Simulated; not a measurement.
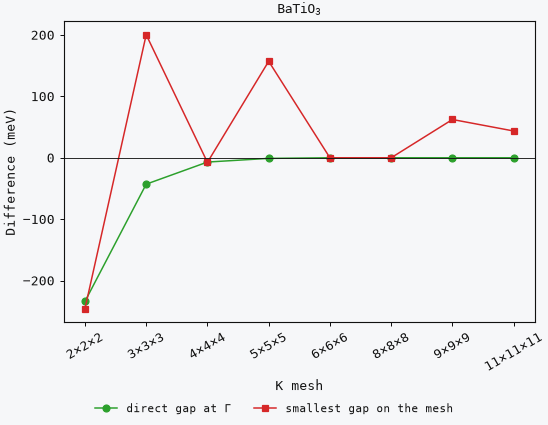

Gaps of BaTiO₃, space group P1 (No. 1), 5 atoms in the cell, atoms moved at random, drawn with an rms of 0.05 Å (a = 3.99 Å, b = 4.02 Å, c = 4.02 Å, α = 89.83°, β = 90.00°, γ = 90.00°) as the k mesh is raised, all else fixed. The plot shows differences from the last run, and for the smallest gap from the finest mesh that holds both band edges. Method: PBEsol, built-in PAW, no spin polarisation, no spin-orbit coupling, 420 eV cutoff, Methfessel-Paxton smearing of 0.1 eV.

> Which k mesh is enough for 10 meV?

The direct gap at Γ starts −234 meV from the last run and stays within 10 meV of it from 4×4×4 on. The smallest gap needs the band edges (T and Γ) on the mesh. The meshes that have them give 1.621 eV (2×2×2), 1.860 eV (4×4×4), 1.867 eV (6×6×6) and 1.867 eV (8×8×8), the last being the best value; the others give 2.068 eV (3×3×3), 2.024 eV (5×5×5), 1.930 eV (9×9×9) and 1.911 eV (11×11×11).

| k mesh | direct gap at Γ (eV) | smallest gap on the mesh (eV) |
| --- | --- | --- |
| 2×2×2 | 1.877 | 1.621 |
| 3×3×3 | 2.068 | 2.068 |
| 4×4×4 | 2.104 | 1.860 |
| 5×5×5 | 2.110 | 2.024 |
| 6×6×6 | 2.111 | 1.867 |
| 8×8×8 | 2.111 | 1.867 |
| 9×9×9 | 2.111 | 1.930 |
| 11×11×11 | 2.111 | 1.911 |

The PAW data sets were made with another functional. LDA, GGA and most meta-GGA functionals understate gaps.

Time and hardware: 8 timed runs behind this took 0.84 to 65 s of wall time each (median 8.7 s), on 2 threads of Arm Neoverse V2. Launch command: `dft run input.yaml --threads 2 --pin off --max-ram 5632MiB --backend cpu --events-out ev --progress --plain --runs-dir out`. The hosts were shared, and the program was a development build.
